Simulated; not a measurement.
Run report: Al₃Cu₂, geometry relaxation

The run: geometry relaxation of Al₃Cu₂ (P-3m1, 5 atoms in the cell). Method and program: DFT r2SCAN, scalar-relativistic, plane waves, PAW, no spin polarisation.

The structure derives from a Materials Project entry. It belongs to a series of runs on one base structure; here: relaxed at -1 GPa. Figures and captions count atoms from 1; the log counts them from 0 in places.

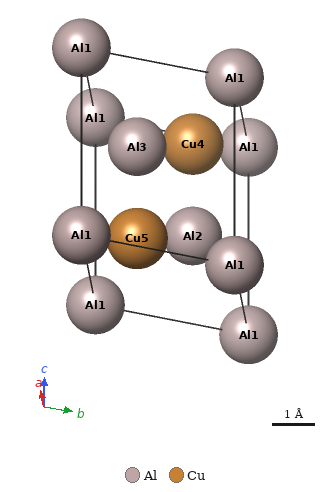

*The starting structure (spheres-only view of the cell of the calculation, seen at an oblique angle; atoms are numbered from 1 in the order of the input).*

The input:
```yaml
crystal:
  lattice:
    - [4.1151205158, 0.0, 0.0]
    - [-2.0575602579, 3.5637989063, 0.0]
    - [0.0, 0.0, 5.006051496]
  atoms:
    - { symbol: Al, position: [0.0, 0.0, 0.0] }
    - { symbol: Al, position: [0.3333333333, 0.6666666667, 0.3501725376] }
    - { symbol: Al, position: [0.6666666667, 0.3333333333, 0.6498274624] }
    - { symbol: Cu, position: [0.3333333333, 0.6666666667, 0.8401683162] }
    - { symbol: Cu, position: [0.6666666667, 0.3333333333, 0.1598316838] }
basis:
  ecutwfc: 500
kpoints:
  mp_grid: { grid: [12, 12, 8] }
hamiltonian:
  xc: r2scan
scf:
  occupations: { method: gaussian, width: 0.1 }
output:
  forces: true
  stress: true
  eigenvalues: true
  write_density: true
  write_potential: true
  elf: true
  volumetric_format: npy
relax:
  adjacent_minimum: "off"
  f_tol: 0.008
  max_steps: 50
  cell: { stress_tol: 0.08, p_target: -1.0 }
```

Hardware: 1 thread of Intel Xeon (Sapphire Rapids), 32 GiB of memory available, shared host.

Run as:
```bash
dft run input.yaml --threads 1 --pin off --max-ram 2560MiB --backend cpu --events-out ev --progress --plain --runs-dir out
```

Log:
```
Engine: dft, x86_64-unknown-linux-gnu
Pseudopotentials: kind: paw
Pseudopotential: Al, paw, valence charge 3, recommended cutoff 500 eV (meta_gga), Al.paw
Pseudopotential: Cu, paw, valence charge 19, recommended cutoff 500 eV (meta_gga), Cu.paw
Functional definition: r2SCAN
  parameter k0 = 0.174
  parameter k1 = 0.065
  parameter a1 = 4.9479
  exchange = r2scan_x(k0 = k0, k1 = k1, a1 = a1)
  correlation = r2scan_c
Crystal: 5 atoms, lattice volume = 73.416 Å³
Basis set: ecut = 500 eV, 1873 PW (Γ), exchange–correlation on 128×128×160 points (64 copies of the dense FFT grid, shifted against one another)
Bands: 29, of which v1, the nominal top of the filled ones, is band 24 counted from 1 (23 counted from 0)
Symmetry: 12 space group operations
Space group: P-3m1 (ITA 164), of the structure as read, at distance tolerance 4.2e-5 Å
k-points: 131 of 1152
Non-local potential: Al, projectors of the file, l = 0: 2, l = 1: 2, l = 2: 1
Non-local potential: Cu, projectors of the file, l = 0: 3, l = 1: 2, l = 2: 3, l = 3: 1
PAW form: soft (Blöchl's): semilocal exchange-correlation on the pseudo side does not see the compensation charge
PAW frozen core: Al, regenerated for the run's functional (the file was generated under x = pbe(κ = 0.804, μ = 0.2195149727645171), c = pbe(β = 0.06672455060314922))
PAW frozen core: Cu, regenerated for the run's functional (the file was generated under x = pbe(κ = 0.804, μ = 0.2195149727645171), c = pbe(β = 0.06672455060314922))
PAW one-centre angular grid: Al, 302 points (default); XC on 160 Gauss nodes
PAW one-centre angular grid: Cu, 590 points (default); XC on 160 Gauss nodes
Initial density: superposition of atomic densities (neutral atoms: chi_scale 0, normalization atom), corrected by the library's trained network
Initial wavefunctions: pseudopotential atomic-orbital guess
Functional: x = r2scan, c = r2scan; τ floored in thin density (d = 2e-4 eV/Å³)
SCF iter   1: F=—  HF=-14884.684100 eV  |F-HF|=—  |Δ(HF+E_count)|=         —  Δρ=2.47e-2  dr2=3.01e-1  dr2_τ=1.74e-2  ethr=1.77e-3  ⟨swp⟩=6.4  Hψ=17191  notcnv=0
preconditioner: auto → Kerker (q_TF=auto, 2.533 Å⁻¹)  [metal: Δε(μ)=0.008 eV  Ē_g=8.151 eV  σ=0.100 eV  W_gap=0.04  n_scr=22 (ndim 8)  ℏωp=24.1 eV  f_vac=0.001  D(μ)=1.26/eV (n_scr^D=2)]
SCF iter   2: F=—  HF=-14884.716309 eV  |F-HF|=—  |Δ(HF+E_count)|=   3.22e-2  Δρ=1.70e-2  dr2=1.09e-1  dr2_τ=1.75e-3  ethr=6.40e-4  ⟨swp⟩=2.1  Hψ=7209  notcnv=0  defer=148
SCF iter   3: F=—  HF=-14884.677613 eV  |F-HF|=—  |Δ(HF+E_count)|=   3.87e-2  Δρ=4.83e-3  dr2=1.81e-2  dr2_τ=5.99e-5  ethr=2.32e-4  ⟨swp⟩=2.1  Hψ=6085  notcnv=0  defer=148
SCF iter   4: F=—  HF=-14884.673026 eV  |F-HF|=—  |Δ(HF+E_count)|=   4.59e-3  Δρ=1.18e-3  dr2=9.03e-4  dr2_τ=1.10e-5  ethr=3.86e-5  ⟨swp⟩=1.1  Hψ=4873  notcnv=0  defer=147
SCF iter   5: F=—  HF=-14884.673145 eV  |F-HF|=—  |Δ(HF+E_count)|=   1.19e-4  Δρ=5.67e-4  dr2=2.68e-4  dr2_τ=1.45e-6  ethr=1.92e-6  ⟨swp⟩=2.0  Hψ=5180  notcnv=0  defer=147
SCF iter   6: F=—  HF=-14884.673077 eV  |F-HF|=—  |Δ(HF+E_count)|=   6.84e-5  Δρ=2.24e-4  dr2=3.19e-5  dr2_τ=1.40e-7  ethr=5.70e-7  ⟨swp⟩=2.5  Hψ=5686  notcnv=0  defer=147
SCF iter   7: F=—  HF=-14884.673082 eV  |F-HF|=—  |Δ(HF+E_count)|=   5.50e-6  Δρ=7.02e-5  dr2=2.30e-6  dr2_τ=7.34e-9  ethr=6.78e-8  ⟨swp⟩=2.4  Hψ=5496  notcnv=0  defer=147
SCF iter   8: F=—  HF=-14884.673082 eV  |F-HF|=—  |Δ(HF+E_count)|=   2.88e-8  Δρ=1.23e-5  dr2=1.88e-7  dr2_τ=8.42e-10  ethr=4.89e-9  ⟨swp⟩=2.5  Hψ=5651  notcnv=0  defer=147
SCF iter   9: F=-14884.673082 eV  HF=-14884.673082 eV  |F-HF|=3.84e-9  |Δ(HF+E_count)|=  5.69e-10  Δρ=3.15e-6  dr2=1.45e-8  dr2_τ=6.00e-11  ethr=2.13e-10  ⟨swp⟩=12.2  Hψ=24602  notcnv=0
SCF 1 converged in 9 iterations: F = -14884.673082 eV  dr2 = 1.45e-8
  greatest PAW one-centre occupation: 1.000 electrons in one spin orbital (limit 2), on the Cu atom at site 4 (counted from 0), in its partial waves of l = 0
relax step   1: F+E_penalty+E_count = -14884.67308206 eV  Δ(F+E_penalty+E_count) = +0.000e0 eV  max|allowed force component| = 6.128e-3 eV/Å  Δτ_max = 0.0000 Å  P = -1.131 GPa  Ω = 73.416 Å³  (9 SCF iters, dr2 threshold 1.00e-7 eV, accepted)
Crystal: 5 atoms, lattice volume = 73.359 Å³
Initial density: handed on by an earlier stage of this run
Initial wavefunctions: those handed on with the density
iter 1 solved again at ethr=1.07e-7 eV; its pass at ethr=3.10e-3 eV (dr2=5.01e-5 eV) is discarded
SCF iter   1: F=—  HF=-14884.673467 eV  |F-HF|=—  |Δ(HF+E_count)|=         —  Δρ=3.10e-4  dr2=4.84e-5  dr2_τ=2.63e-5  ethr=1.07e-7  ⟨swp⟩=1.1  Hψ=15044  notcnv=0
preconditioner: auto → Kerker (q_TF=auto, 2.533 Å⁻¹)  [metal: Δε(μ)=0.006 eV  Ē_g=7.985 eV  σ=0.100 eV  W_gap=0.03  n_scr=22 (ndim 8)  ℏωp=24.1 eV  f_vac=0.001  D(μ)=1.22/eV (n_scr^D=2)]
SCF iter   2: F=—  HF=-14884.673494 eV  |F-HF|=—  |Δ(HF+E_count)|=   2.70e-5  Δρ=2.52e-4  dr2=2.19e-5  dr2_τ=3.08e-7  ethr=1.03e-7  ⟨swp⟩=2.4  Hψ=6703  notcnv=0
SCF iter   3: F=—  HF=-14884.673488 eV  |F-HF|=—  |Δ(HF+E_count)|=   6.88e-6  Δρ=4.49e-5  dr2=1.64e-6  dr2_τ=1.15e-8  ethr=4.65e-8  ⟨swp⟩=2.1  Hψ=5596  notcnv=0
SCF iter   4: F=—  HF=-14884.673487 eV  |F-HF|=—  |Δ(HF+E_count)|=   2.85e-7  Δρ=1.95e-5  dr2=1.08e-7  dr2_τ=4.78e-9  ethr=3.50e-9  ⟨swp⟩=2.0  Hψ=5190  notcnv=0
SCF iter   5: F=—  HF=-14884.673487 eV  |F-HF|=—  |Δ(HF+E_count)|=   1.36e-7  Δρ=1.74e-5  dr2=1.01e-7  dr2_τ=2.82e-10  ethr=1.40e-10  ⟨swp⟩=8.0  Hψ=22293  notcnv=0
SCF iter   6: F=-14884.673487 eV  HF=-14884.673487 eV  |F-HF|=3.78e-9  |Δ(HF+E_count)|=   1.32e-8  Δρ=5.26e-6  dr2=1.12e-8  dr2_τ=5.16e-11  ethr=1.40e-10  ⟨swp⟩=5.9  Hψ=21997  notcnv=0
SCF 2 converged in 6 iterations: F = -14884.673487 eV  dr2 = 1.12e-8
relax step   2: F+E_penalty+E_count = -14884.67348739 eV  Δ(F+E_penalty+E_count) = -4.053e-4 eV  max|allowed force component| = 1.702e-3 eV/Å  Δτ_max = 0.0005 Å  P = -1.040 GPa  Ω = 73.359 Å³  energy of the carried Pulay correction = +1.113e-5 eV  (6 SCF iters, dr2 threshold 6.60e-8 eV, accepted)
Initial wavefunctions: pseudopotential atomic-orbital guess (no wavefunctions were taken with the density)
iter 1 solved again at ethr=9.17e-8 eV; its pass at ethr=3.10e-3 eV (dr2=4.31e-5 eV) is discarded
SCF iter   1: F=—  HF=-14884.673476 eV  |F-HF|=—  |Δ(HF+E_count)|=         —  Δρ=4.64e-6  dr2=9.15e-9  dr2_τ=3.71e-10  ethr=9.17e-8  ⟨swp⟩=3.1  Hψ=27108  notcnv=0
eigensolver tolerance schedule: the retry pair's looser diagonalisation over-reported the residual by 4706.35 of it (diagonalisation noise at 0.16 of the residual, at the tolerance the schedule requests for it); recorded, not acted on — ethr = c·dr2/N_el stays at c = 1.0e-1
preconditioner: auto → Kerker (q_TF=auto, 2.533 Å⁻¹)  [metal: Δε(μ)=0.006 eV  Ē_g=7.987 eV  σ=0.100 eV  W_gap=0.03  n_scr=22 (ndim 8)  ℏωp=24.1 eV  f_vac=0.001  D(μ)=1.22/eV (n_scr^D=2)]
SCF iter   2: F=—  HF=-14884.673476 eV  |F-HF|=—  |Δ(HF+E_count)|=   5.82e-8  Δρ=4.04e-6  dr2=1.14e-8  dr2_τ=8.47e-11  ethr=1.95e-11  ⟨swp⟩=2.8  Hψ=7625  notcnv=0
SCF iter   3: F=—  HF=-14884.673476 eV  |F-HF|=—  |Δ(HF+E_count)|=   1.08e-9  Δρ=2.03e-6  dr2=2.36e-9  dr2_τ=2.14e-11  ethr=1.95e-11  ⟨swp⟩=2.0  Hψ=5238  notcnv=0
SCF iter   4: F=—  HF=-14884.673476 eV  |F-HF|=—  |Δ(HF+E_count)|=  1.82e-12  Δρ=7.22e-7  dr2=2.83e-10  dr2_τ=6.16e-12  ethr=5.02e-12  ⟨swp⟩=2.6  Hψ=6546  notcnv=0
SCF iter   5: F=-14884.673476 eV  HF=-14884.673476 eV  |F-HF|=1.16e-10  |Δ(HF+E_count)|=  4.55e-11  Δρ=4.75e-7  dr2=1.18e-10  dr2_τ=5.01e-13  ethr=1.00e-12  ⟨swp⟩=6.9  Hψ=18957  notcnv=0
SCF 3 converged in 5 iterations: F = -14884.673476 eV  dr2 = 1.18e-10
relax step   3: F+E_penalty+E_count = -14884.67347590 eV  Δ(F+E_penalty+E_count) = +1.149e-5 eV  max|allowed force component| = 1.636e-3 eV/Å  Δτ_max = 0.0000 Å  P = -1.040 GPa  Ω = 73.359 Å³  stress off target by 4.42e-2 GPa  SCF on the basis re-selected at this cell (its energy is not comparable with the rows above)  (5 SCF iters)
```

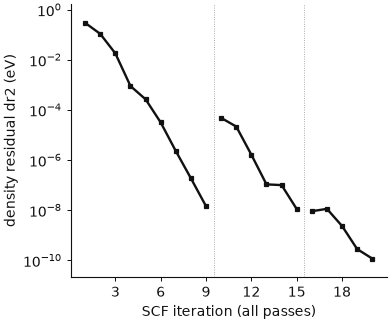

*Convergence of the self-consistent field: density residual dr2 against the SCF iteration. The dotted lines part the SCF passes of the relaxation: geometry steps, rejected trials and re-solves on a re-selected basis.*

The passes take 9, 6 and 5 iterations.

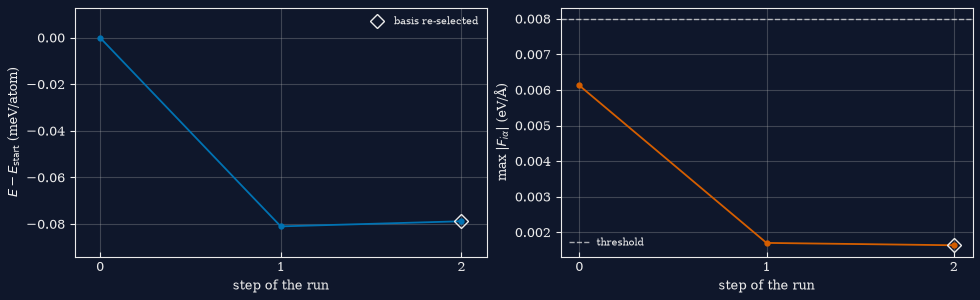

*Progress of the relaxation, step by step (the first geometry is step 0 here and step 1 in the log).*

The atoms keep their places relative to the cell (all moves are under 0.005 Å). The volume changes by −0.1 %, with a = b 4.115 → 4.114 Å (0.0 %), c 5.006 → 5.004 Å (0.0 %). The space group stays P-3m1 (No. 164). Over 1 geometry step the energy falls by 0.1 meV per atom. Largest force component: 0.0061 eV/Å at the start, 0.0016 eV/Å at the end. The pressure goes from −1.13 to −1.04 GPa. A last SCF at the same geometry on a re-selected plane-wave basis shifts the energy by +0.0 meV per atom.

```
basis re-selected at this cell: Δ(F+E_penalty+E_count) = +1.149e-5 eV, ΔP = -0.000 GPa vs the last step (what re-selecting the basis moved, of the pressure what is left beyond the Pulay correction that the steps carried, after the strain that the cell walked since its last selection, with what the two solves' SCF thresholds leave and, on support functions, any second-order correction that the steps lacked; it is no measure of the basis error at this ecutwfc). This SCF's stress stands 4.42e-2 GPa from its target on what of the cell is left free (relax.cell.stress_tol is 8.00e-2 GPa) and its largest allowed force component is 1.64e-3 eV/Å (relax.f_tol is 8.00e-3 eV/Å): within both
SCF converged after 5 iterations
Free energy (F): -14884.673476 eV
Harris-Foulkes:  -14884.673476 eV  (|F-HF|=1.16e-10)
Internal energy: -14884.667370 eV  (E = F + TS)
E sigma→0 (E₀):  -14884.670423 eV
Entropy (-TS):   -0.006106 eV (-1.221 meV/atom)
Fermi energy:    11.140220 eV
--- Per-component energies (eV) ---
  E_band       = -989.672947
  E_kinetic    = 670.265560
  E_local      = -11667.760530  (includes V_loc(G=0)·N_el)
  E_nonlocal   = 806.700957
  E_hartree    = 5249.942518
  E_xc         = -280.460122
  E_vxc        = -347.917922  (∫ρ·V_xc dr)
  E_paw        = -4765.325825  (= ΣΔE_a)
  E_vpaw       = -973.544269  (= ΣTr[D̂ρ^β])
  E_aug_tail   = 0.000290  (compensation charges beyond the density's cutoff)
  E_vtau       = 22.699360  (kinetic-family band-sum trace: ∫τ·v_τ [+ j·A + Jᵃ·Aᵃ] dr)
  E_ewald      = -4897.247677
  E_core_change = -0.782540  (= ΣΔE_core)
  E_smearing   = -0.006106  (= −TS)
  E_closure    = -0.000000  (closes the sum)
  Σ components = -14884.673476   (vs F -14884.673476, Δ=0.00e0)
--- Forces (eV/Å), atoms counted from 1 ---
  atom   1  Al     0.00000000     0.00000000     0.00000000
  atom   2  Al     0.00000000     0.00000000    -0.00149620
  atom   3  Al     0.00000000     0.00000000     0.00149620
  atom   4  Cu    -0.00000000    -0.00000000    -0.00163616
  atom   5  Cu     0.00000000    -0.00000000     0.00163616
  max |Σ_I F_I| component: 4.63e-18 eV/Å
--- Stress (GPa, compression-positive) ---
       -1.037873      -0.000000       0.000000
       -0.000000      -1.037873       0.000000
        0.000000       0.000000      -1.044152
  P = ⅓ Tr σ = -1.0400 GPa (-10.400 kbar)
--- Band table (eV; the first three rows and the last of 131) ---
  k-point 0: bands = ["-107.0594", "-107.0581", "-62.8687", "-62.8629", "-62.8591", "-62.8591", "-62.8526", "-62.8526", "-0.6618", "4.4675", "5.0265", "5.6513", "5.6513", "6.0170", "6.0170", "6.5363", "6.5363", "6.9062", "6.9062", "7.3868", "7.3992", "10.8887", "10.8887", "12.5047", "12.5047", "13.9306", "14.4472", "16.7814", "16.7814"]
  k-point 1: bands = ["-107.0594", "-107.0581", "-62.8687", "-62.8630", "-62.8591", "-62.8591", "-62.8526", "-62.8526", "-0.5687", "3.8395", "5.2861", "5.6373", "5.6373", "6.0083", "6.0083", "6.5585", "6.5585", "6.9007", "6.9069", "6.9069", "8.4358", "10.9947", "10.9947", "12.5570", "12.5570", "13.9568", "14.4965", "15.8466", "15.8466"]
  k-point 2: bands = ["-107.0594", "-107.0581", "-62.8687", "-62.8630", "-62.8591", "-62.8591", "-62.8526", "-62.8526", "-0.2960", "2.8686", "5.4749", "5.6063", "5.6063", "5.9856", "5.9856", "6.6178", "6.6178", "6.7243", "6.9014", "6.9014", "9.9266", "11.3060", "11.3060", "12.6949", "12.6949", "14.0271", "14.6303", "14.7327", "14.7327"]
  k-point 130: bands = ["-107.0588", "-107.0588", "-62.8672", "-62.8672", "-62.8601", "-62.8545", "-62.8545", "-62.8517", "4.0608", "4.1619", "4.1619", "4.5856", "4.5856", "5.4749", "6.2459", "6.2459", "6.2555", "6.6294", "6.8918", "6.8918", "7.1890", "7.2323", "7.2323", "8.6418", "16.1242", "16.4775", "16.4775", "17.4417", "17.4417"]
--- Relaxed structure (2 steps of the walk, 2 accepted, 1 SCFs on fresh bases) ---
  F+E_penalty+E_count = -14884.67347590 eV   max|allowed force component| = 1.636e-3 eV/Å   (the final SCF, on the basis selected at the relaxed cell)
  cell:  # Å, volume = 73.3588 Å³
    - [4.11423145700689, -7.5709901584851345e-34, -1.719663374581998e-19]
    - [-2.057115728503445, 3.5630289588170316, 8.598316872909947e-20]
    - [-2.0919735827687996e-19, -3.070041040406792e-34, 5.0043066141715755]
  atoms:
    - { symbol: Al, position: [-1.0807717164082603e-35, 2.251728650403984e-37, 4.331566198836818e-21] }
    - { symbol: Al, position: [0.3333333333333333, 0.6666666666666666, 0.3500781280856217] }
    - { symbol: Al, position: [0.6666666666666666, 0.3333333333333333, 0.6499218719143782] }
    - { symbol: Cu, position: [0.3333333333333333, 0.6666666666666666, 0.8401061885812933] }
    - { symbol: Cu, position: [0.6666666666666666, 0.3333333333333333, 0.15989381141870662] }
```

Trajectory as extended XYZ (Å, eV, eV/Å), 3 frames, from step=1 to step=3:
```
5
Lattice="4.1151 0.0000 0.0000 -2.0576 3.5638 0.0000 0.0000 0.0000 5.0061" Properties=species:S:1:pos:R:3:forces:R:3 step=1 energy=-14884.67308 pressure_GPa=-1.13
Al    0.0000    0.0000    0.0000    0.0000   0.0000   0.0000
Al    0.0000    2.3759    1.7530    0.0000   0.0000  -0.0061
Al    2.0576    1.1879    3.2531    0.0000   0.0000   0.0061
Cu    0.0000    2.3759    4.2059    0.0000   0.0000  -0.0029
Cu    2.0576    1.1879    0.8001    0.0000   0.0000   0.0029
5
Lattice="4.1142 0.0000 0.0000 -2.0571 3.5630 0.0000 0.0000 0.0000 5.0043" Properties=species:S:1:pos:R:3:forces:R:3 step=2 energy=-14884.67349 pressure_GPa=-1.04
Al    0.0000    0.0000    0.0000    0.0000   0.0000   0.0000
Al    0.0000    2.3754    1.7519    0.0000   0.0000  -0.0015
Al    2.0571    1.1877    3.2524    0.0000   0.0000   0.0015
Cu    0.0000    2.3754    4.2041    0.0000   0.0000  -0.0017
Cu    2.0571    1.1877    0.8002    0.0000   0.0000   0.0017
5
Lattice="4.1142 0.0000 0.0000 -2.0571 3.5630 0.0000 0.0000 0.0000 5.0043" Properties=species:S:1:pos:R:3:forces:R:3 step=3 energy=-14884.67348 pressure_GPa=-1.04
Al    0.0000    0.0000    0.0000    0.0000   0.0000   0.0000
Al    0.0000    2.3754    1.7519    0.0000   0.0000  -0.0015
Al    2.0571    1.1877    3.2524    0.0000   0.0000   0.0015
Cu    0.0000    2.3754    4.2041    0.0000   0.0000  -0.0016
Cu    2.0571    1.1877    0.8002    0.0000   0.0000   0.0016
```

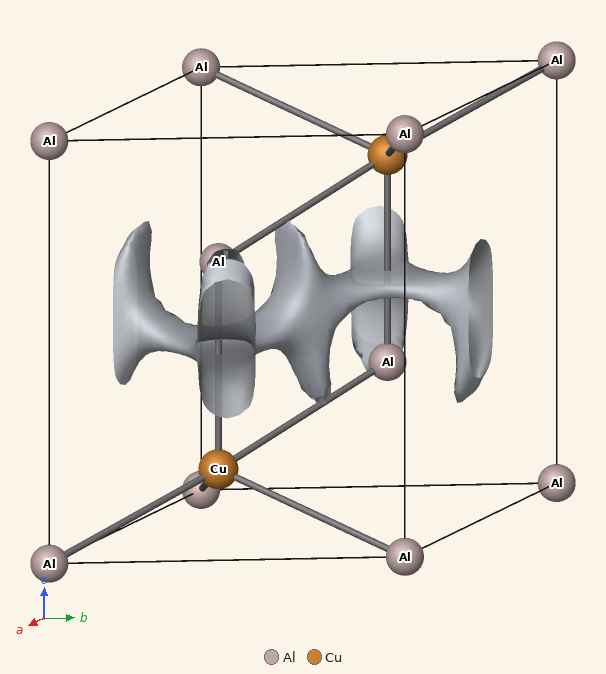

*Isosurface of the electron localisation function at 0.65 (grey), seen slightly off an axis. Core shells and regions of very low density are left out. Sticks mark near contacts. The outline is the cell set on symmetry axes.*

Along the contacts the grid gives the following. Al–Cu (2.45 Å): the ELF peaks at about 0.70 between the atoms. Core electrons are frozen (PAW), so the fields are smoothed inside the atomic spheres.

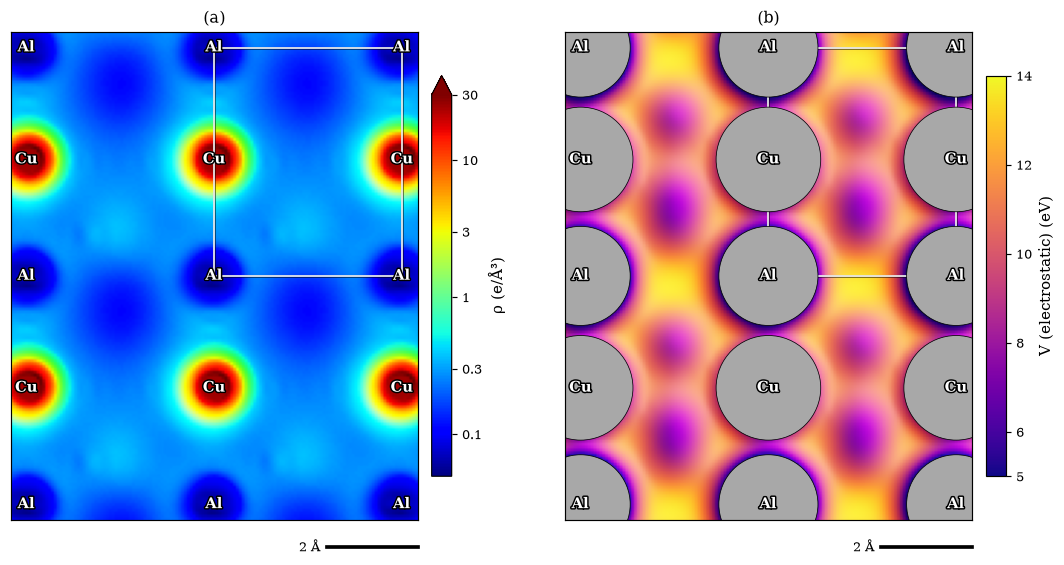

*(a) valence charge density (pseudo); (b) electrostatic potential (local pseudopotential plus Hartree) felt by an electron on the (100) plane of the conventional cell. Grey discs, where drawn, cover atomic cores.*

Atoms in the plane: Al and Cu. Al–Cu (2.45 Å): the density is about 0.34 e/Å³ at the midpoint. Al–Cu (2.55 Å): the density is about 0.26 e/Å³ at the midpoint. Away from the nuclei the density in this plane falls to 0.11 e/Å³ at its lowest. Outside the cores the potential energy rises away from the atoms and is highest about 1.6 Å from the nearest atoms; outside the discs it spans about 8 eV, and its zero is arbitrary.

Key numbers:

```json
{"quantity": "outcome", "value": "converged"}
{"quantity": "space group (tolerance 0.01 Å)", "value": "P-3m1 (164)"}
{"quantity": "electrons treated", "value": "47"}
{"quantity": "free energy", "value": "−14884.6735 eV"}
{"quantity": "Fermi energy", "value": "11.140 eV"}
{"quantity": "gap on the k-point mesh", "value": "none (metallic)"}
{"quantity": "pressure", "value": "−1.04 GPa"}
{"quantity": "final volume", "value": "73.36 Å³"}
{"quantity": "largest force (length of the vector) at the end", "value": "0.002 eV/Å"}
{"quantity": "final cell", "value": "a = 4.114 Å, b = 4.114 Å, c = 5.004 Å, α = 90.00°, β = 90.00°, γ = 120.00°"}
{"quantity": "wall time", "value": "67 s"}
{"quantity": "peak memory", "value": "0.8 GiB"}
```
